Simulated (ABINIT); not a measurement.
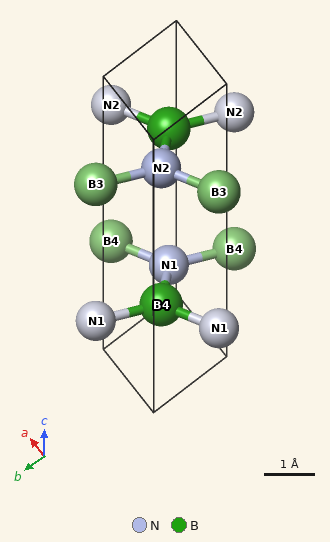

Fig. 1: The starting structure (ball-and-stick view of the cell of the calculation, seen at an oblique angle; neighbours outside the cell are drawn fainter; atoms are numbered from 1 in the order of the input). An atom can appear more than once, as a periodic image. Near neighbours in the periodic cell (some may lie outside the picture): N has 3 B at 1.44 Å; B has 3 N at 1.44 Å.

**Geometry relaxation of BN (part 1 of 4)**

BN (4 atoms in the cell), computed with Kohn-Sham DFT of a periodic cell, PBE, JTH PAW PBE v2.0, no spin polarisation (ABINIT 10.8.3).

The structure derives from an entry of the Crystallography Open Database.

What the program printed
```
.Version 10.8.3 of ABINIT
 Symmetries : space group P6_3/m m c (#194); Bravais hP (primitive hexag.)
================================================================================
 Values of the parameters that define the memory need of the present run
     intxc =       0    ionmov =       2      iscf =      17    lmnmax =       8
     lnmax =       4     mgfft =      64  mpssoang =       2    mqgrid =    4224
     natom =       4  nloc_mem =       2    nspden =       1   nspinor =       1
    nsppol =       1      nsym =      24    n1xccc =       1    ntypat =       2
    occopt =       3   xclevel =       2
       mpw =        1948          nfft =       36864          nkpt =          57
 PAW method is used; the additional fine FFT grid is defined by:
   mgfftf=        90    nfftf =     92160
================================================================================
================================================================================

--------------------------------------------------------------------------------
------------- Echo of variables that govern the present computation ------------
--------------------------------------------------------------------------------
 -outvars: echo values of preprocessed input variables --------
            acell      1.0000000000E+00  1.0000000000E+00  1.0000000000E+00 Bohr
              amu      1.40067400E+01  1.08110000E+01
          chkprim           0
      chksymtnons           0
          dilatmx      1.08000000E+00
             ecut      2.60000000E+01 Hartree
           ecutsm      5.00000000E-01 Hartree
           enunit           2
           ionmov           2
                       outvar_i_n : Printing only first  50 k-points.
              ixc          11
                       outvar_i_n : Printing only first  50 k-points.
         kptrlatt       12    0    0      0   12    0      0    0    4
          kptrlen      5.01586226E+01
            natom           4
            nband          12
            ngfft          24      24      64
          ngfftdg          32      32      90
             nkpt          57
            nstep         100
             nsym          24
            ntime          60
           ntypat           2
                       prtocc : prtvol=0, do not print more k-points.
           occopt           3
          optcell           2
        pawecutdg      4.80000000E+01 Hartree
          pawovlp     -1.0000000000E+00
         pawxcdev           0
           prtden           0
        prtebands           0
           prteig           0
            prtwf           0
            rprim      4.7209893936E+00  0.0000000000E+00  0.0000000000E+00
                      -2.3604946968E+00  4.0884967459E+00  0.0000000000E+00
                       0.0000000000E+00  0.0000000000E+00  1.2539655645E+01
          spgroup         194
        strtarget     -1.69946500E-04 -1.69946500E-04 -1.69946500E-04
                       0.00000000E+00  0.00000000E+00  0.00000000E+00
           tolmxf      2.00000000E-04
           tolsym      1.00000000E-06
           tolvrs      1.00000000E-09
           tsmear      1.83746611E-03 Hartree
            typat      1  1  2  2
           useylm           1
                       outvars : Printing only first  50 k-points.
           xangst      1.2491199992E+00  7.2117976777E-01  1.6589249989E+00
                      -2.4844460560E-16  1.4423595355E+00  4.9767749966E+00
                       1.2491199992E+00  7.2117976777E-01  4.9767749966E+00
                      -2.4844460560E-16  1.4423595355E+00  1.6589249989E+00
            xcart      2.3604946968E+00  1.3628322486E+00  3.1349139113E+00
                      -4.6949226205E-16  2.7256644973E+00  9.4047417339E+00
                       2.3604946968E+00  1.3628322486E+00  9.4047417339E+00
                      -4.6949226205E-16  2.7256644973E+00  3.1349139113E+00
             xred      6.6666666667E-01  3.3333333333E-01  2.5000000000E-01
                       3.3333333333E-01  6.6666666667E-01  7.5000000000E-01
                       6.6666666667E-01  3.3333333333E-01  7.5000000000E-01
                       3.3333333333E-01  6.6666666667E-01  2.5000000000E-01
            znucl        7.00000    5.00000

================================================================================

 chkinp: Checking input parameters for consistency.

================================================================================
== DATASET  1 ==================================================================

--- !DatasetInfo
iteration_state: {dtset: 1, }
dimensions: {natom: 4, nkpt: 57, mband: 12, nsppol: 1, nspinor: 1, nspden: 1, mpw: 1948, }
cutoff_energies: {ecut:  26.0, pawecutdg:  48.0, }
electrons: {nelect:   1.60000000E+01, charge:   0.00000000E+00, occopt:   3.00000000E+00, tsmear:   1.83746611E-03, }
meta: {optdriver: 0, ionmov: 2, optcell: 2, iscf: 17, paral_kgb: 0, }
...

 Exchange-correlation functional for the present dataset will be:
  GGA: Perdew-Burke-Ernzerhof functional - ixc=11
  J.P.Perdew, K.Burke, M.Ernzerhof, PRL 77, 3865 (1996)

 Real(R)+Recip(G) space primitive vectors, cartesian coordinates (Bohr,Bohr^-1):
 R(1)=  4.7209894  0.0000000  0.0000000  G(1)=  0.2118200  0.1222943  0.0000000
 R(2)= -2.3604947  4.0884967  0.0000000  G(2)=  0.0000000  0.2445887  0.0000000
 R(3)=  0.0000000  0.0000000 12.5396556  G(3)=  0.0000000  0.0000000  0.0797470
 Unit cell volume ucvol=  2.4203730E+02 bohr^3
 Angles (23,13,12)=  9.00000000E+01  9.00000000E+01  1.20000000E+02 degrees

 Coarse grid specifications (used for wave-functions):

 getcut: wavevector=  0.0000  0.0000  0.0000  ngfft=  24  24  64
         ecut(hartree)=     30.326   => boxcut(ratio)=   2.05070

 Fine grid specifications (used for densities):

 getcut: wavevector=  0.0000  0.0000  0.0000  ngfft=  32  32  90
         ecut(hartree)=     55.987   => boxcut(ratio)=   2.01237

--- Pseudopotential description ------------------------------------------------
- pspini: atom type   1  psp file is ./N.GGA_PBE-JTH.xml
 Pseudopotential format is: paw10
 basis_size (lnmax)=  4 (lmn_size=  8), orbitals=   0   0   1   1
 Spheres core radius: rc_sph= 1.20497474
 Shapefunction is SIN type: shapef(r)=[sin(pi*r/rshp)/(pi*r/rshp)]**2
 Radius for shape functions =  1.00243812
 Compensation charge density is not taken into account in XC energy/potential

- pspini: atom type   2  psp file is ./B.GGA_PBE-JTH.xml
 Pseudopotential format is: paw10
 basis_size (lnmax)=  4 (lmn_size=  8), orbitals=   0   0   1   1
 Spheres core radius: rc_sph= 1.70616958
 Shapefunction is SIN type: shapef(r)=[sin(pi*r/rshp)/(pi*r/rshp)]**2
 Radius for shape functions =  1.40269776
 Compensation charge density is not taken into account in XC energy/potential

   2.33230444E+02                                ecore*ucvol(ha*bohr**3)
--------------------------------------------------------------------------------

================================================================================

=== [ionmov= 2] Broyden-Fletcher-Goldfarb-Shanno method (forces)
================================================================================

--- Iteration: ( 1/60) Internal Cycle: (1/1)
--------------------------------------------------------------------------------

---SELF-CONSISTENT-FIELD CONVERGENCE--------------------------------------------

--- !BeginCycle
iteration_state: {dtset: 1, itime: 1, icycle: 1, }
solver: {iscf: 17, nstep: 100, nline: 4, wfoptalg: 10, }
tolerances: {tolvrs: 1.00E-09, }
...

     iter   Etot(hartree)      deltaE(h)  residm     nres2
 ETOT  1  -26.055693077740    -2.606E+01 6.168E-02 5.591E+01
 ETOT  2  -25.979776562236     7.592E-02 2.883E-02 1.105E+01
 ETOT  3  -25.967554393857     1.222E-02 9.483E-03 1.040E+00
 ETOT  4  -25.965606071752     1.948E-03 2.036E-03 4.014E-02
 ETOT  5  -25.965818849578    -2.128E-04 1.333E-03 1.037E-02
 ETOT  6  -25.965869049446    -5.020E-05 1.766E-03 3.076E-04
 ETOT  7  -25.965872689551    -3.640E-06 2.960E-04 2.460E-05
 ETOT  8  -25.965872702779    -1.323E-08 3.353E-04 7.222E-07
 ETOT  9  -25.965872709410    -6.630E-09 7.964E-05 5.410E-08
 ETOT 10  -25.965872709449    -3.988E-11 9.246E-05 1.434E-09
 ETOT 11  -25.965872709451    -1.979E-12 5.218E-05 9.722E-11

 At SCF step   11       nres2   =  9.72E-11 < tolvrs=  1.00E-09 =>converged.

 Cartesian components of stress tensor (hartree/bohr^3)
  sigma(1 1)= -2.21688487E-04  sigma(3 2)=  0.00000000E+00
  sigma(2 2)= -2.21688487E-04  sigma(3 1)=  0.00000000E+00
  sigma(3 3)= -1.09429517E-04  sigma(2 1)=  0.00000000E+00

--- !ResultsGS
iteration_state: {dtset: 1, itime: 1, icycle: 1, }
comment   : Summary of ground state results
lattice_vectors:
- [  4.7209894,   0.0000000,   0.0000000, ]
- [ -2.3604947,   4.0884967,   0.0000000, ]
- [  0.0000000,   0.0000000,  12.5396556, ]
lattice_lengths: [   4.72099,    4.72099,   12.53966, ]
lattice_angles: [ 90.000,  90.000, 120.000, ] # degrees, (23, 13, 12)
lattice_volume:   2.4203730E+02
convergence: {deltae: -1.979E-12, res2:  9.722E-11, residm:  5.218E-05, diffor: null, }
etotal    :  -2.59658727E+01
entropy   :   0.00000000E+00
fermie    :   1.89546789E-01
cartesian_stress_tensor: # hartree/bohr^3
- [ -2.21688487E-04,   0.00000000E+00,   0.00000000E+00, ]
- [  0.00000000E+00,  -2.21688487E-04,   0.00000000E+00, ]
- [  0.00000000E+00,   0.00000000E+00,  -1.09429517E-04, ]
pressure_GPa:   5.4214E+00
xred      :
- [  6.6667E-01,   3.3333E-01,   2.5000E-01,  N]
- [  3.3333E-01,   6.6667E-01,   7.5000E-01,  N]
- [  6.6667E-01,   3.3333E-01,   7.5000E-01,  B]
- [  3.3333E-01,   6.6667E-01,   2.5000E-01,  B]
cartesian_forces: # hartree/bohr
- [ -1.42589032E-28,   4.93942895E-29,  -0.00000000E+00, ]
- [  1.99624644E-28,  -1.64647632E-29,  -0.00000000E+00, ]
- [  8.55534190E-29,  -2.14041921E-28,  -0.00000000E+00, ]
- [ -1.42589032E-28,   1.81112395E-28,  -0.00000000E+00, ]
force_length_stats: {min:   1.50902047E-28, max:   2.30506684E-28, mean:   2.03054476E-28, }
...

 Integrated electronic density in atomic spheres:
 ------------------------------------------------
 Atom  Sphere_radius  Integrated_density
    1        1.20497          2.71178553
    2        1.20497          2.71178553
    3        1.70617          2.24081013
    4        1.70617          2.24081013

---OUTPUT-----------------------------------------------------------------------

 Cartesian coordinates (xcart) [bohr]
  2.36049469680000E+00  1.36283224863333E+00  3.13491391130000E+00
 -4.69492262045179E-16  2.72566449726667E+00  9.40474173390000E+00
  2.36049469680000E+00  1.36283224863333E+00  9.40474173390000E+00
 -4.69492262045179E-16  2.72566449726667E+00  3.13491391130000E+00
 Reduced coordinates (xred)
  6.66666666666666E-01  3.33333333333333E-01  2.50000000000000E-01
  3.33333333333333E-01  6.66666666666666E-01  7.50000000000000E-01
  6.66666666666666E-01  3.33333333333333E-01  7.50000000000000E-01
  3.33333333333333E-01  6.66666666666666E-01  2.50000000000000E-01
 Cartesian forces (fcart) [Ha/bohr]; max,rms= 2.14042E-28 1.18729E-28 (free atoms)
 -1.42589031591803E-28  4.93942894632595E-29 -0.00000000000000E+00
  1.99624644228524E-28 -1.64647631544198E-29 -0.00000000000000E+00
  8.55534189550817E-29 -2.14041921007458E-28 -0.00000000000000E+00
 -1.42589031591803E-28  1.81112394698618E-28 -0.00000000000000E+00
 Gradient of E wrt nuclear positions in reduced coordinates (gred)
  6.73161305788597E-28 -5.38529044630877E-28 -0.00000000000000E+00
 -9.42425828104035E-28  5.38529044630877E-28 -0.00000000000000E+00
 -4.03896783473158E-28  1.07705808926175E-27 -0.00000000000000E+00
  6.73161305788597E-28 -1.07705808926175E-27 -0.00000000000000E+00
 Scale of Primitive Cell (acell) [bohr]
  1.00000000000000E+00  1.00000000000000E+00  1.00000000000000E+00
 Real space primitive translations (rprimd) [bohr]
  4.72098939360000E+00  0.00000000000000E+00  0.00000000000000E+00
 -2.36049469680000E+00  4.08849674590000E+00  0.00000000000000E+00
  0.00000000000000E+00  0.00000000000000E+00  1.25396556452000E+01
 Unitary Cell Volume (ucvol) [Bohr^3]=  2.42037295505269E+02
 Angles (23,13,12)= [degrees]
  9.00000000000000E+01  9.00000000000000E+01  1.19999999999724E+02
 Lengths [Bohr]
  4.72098939360000E+00  4.72098939363941E+00  1.25396556452000E+01
 Stress tensor in cartesian coordinates (strten) [Ha/bohr^3]
 -2.21688487370127E-04  0.00000000000000E+00  0.00000000000000E+00
  0.00000000000000E+00 -2.21688487453821E-04  0.00000000000000E+00
  0.00000000000000E+00  0.00000000000000E+00 -1.09429516999920E-04
 Total energy (etotal) [Ha]= -2.59658727094514E+01

--- Iteration: ( 2/60) Internal Cycle: (1/1)
--------------------------------------------------------------------------------

---SELF-CONSISTENT-FIELD CONVERGENCE--------------------------------------------

--- !BeginCycle
iteration_state: {dtset: 1, itime: 2, icycle: 1, }
solver: {iscf: 17, nstep: 100, nline: 4, wfoptalg: 10, }
tolerances: {tolvrs: 1.00E-09, }
...

     iter   Etot(hartree)      deltaE(h)  residm     nres2
 ETOT  1  -25.966054309374    -2.597E+01 2.861E-03 2.190E-02
 ETOT  2  -25.965979700424     7.461E-05 1.611E-04 4.854E-03
 ETOT  3  -25.965971052308     8.648E-06 7.071E-05 5.504E-04
 ETOT  4  -25.965968985709     2.067E-06 3.840E-05 6.079E-05
 ETOT  5  -25.965969136996    -1.513E-07 5.625E-05 1.418E-05
 ETOT  6  -25.965969206064    -6.907E-08 2.940E-05 2.489E-07
 ETOT  7  -25.965969208396    -2.332E-09 4.181E-05 2.151E-08
 ETOT  8  -25.965969208497    -1.008E-10 2.788E-05 3.884E-10

 At SCF step    8       nres2   =  3.88E-10 < tolvrs=  1.00E-09 =>converged.

 Cartesian components of stress tensor (hartree/bohr^3)
  sigma(1 1)= -1.63317242E-04  sigma(3 2)=  0.00000000E+00
  sigma(2 2)= -1.63317242E-04  sigma(3 1)=  0.00000000E+00
  sigma(3 3)= -1.11248185E-04  sigma(2 1)=  0.00000000E+00

--- !ResultsGS
iteration_state: {dtset: 1, itime: 2, icycle: 1, }
comment   : Summary of ground state results
lattice_vectors:
- [  4.7283176,   0.0000000,   0.0000000, ]
- [ -2.3641588,   4.0948432,   0.0000000, ]
- [  0.0000000,   0.0000000,  12.5168898, ]
lattice_lengths: [   4.72832,    4.72832,   12.51689, ]
lattice_angles: [ 90.000,  90.000, 120.000, ] # degrees, (23, 13, 12)
lattice_volume:   2.4234850E+02
convergence: {deltae: -1.008E-10, res2:  3.884E-10, residm:  2.788E-05, diffor: null, }
etotal    :  -2.59659692E+01
entropy   :   0.00000000E+00
fermie    :   1.89071085E-01
cartesian_stress_tensor: # hartree/bohr^3
- [ -1.63317242E-04,   0.00000000E+00,   0.00000000E+00, ]
- [  0.00000000E+00,  -1.63317242E-04,   0.00000000E+00, ]
- [  0.00000000E+00,   0.00000000E+00,  -1.11248185E-04, ]
pressure_GPa:   4.2943E+00
xred      :
- [  6.6667E-01,   3.3333E-01,   2.5000E-01,  N]
- [  3.3333E-01,   6.6667E-01,   7.5000E-01,  N]
- [  6.6667E-01,   3.3333E-01,   7.5000E-01,  B]
- [  3.3333E-01,   6.6667E-01,   2.5000E-01,  B]
cartesian_forces: # hartree/bohr
- [  2.84736079E-29,   1.64392452E-29,  -0.00000000E+00, ]
- [  2.84736079E-29,   1.64392452E-29,  -0.00000000E+00, ]
- [ -8.54208237E-29,  -4.93177355E-29,  -0.00000000E+00, ]
- [  2.84736079E-29,   1.64392452E-29,  -0.00000000E+00, ]
force_length_stats: {min:   3.28784904E-29, max:   9.86354711E-29, mean:   4.93177355E-29, }
...

 Integrated electronic density in atomic spheres:
 ------------------------------------------------
 Atom  Sphere_radius  Integrated_density
    1        1.20497          2.71094738
    2        1.20497          2.71094738
    3        1.70617          2.23614352
    4        1.70617          2.23614352

---OUTPUT-----------------------------------------------------------------------
```

Timing: the PBE cell relaxation behind this (4 atoms in its input) took 3.7 min (wall time) on one thread of Arm Neoverse V1. The command was `abinit run.abi > log 2>&1`. The host was shared, so the time is rough.
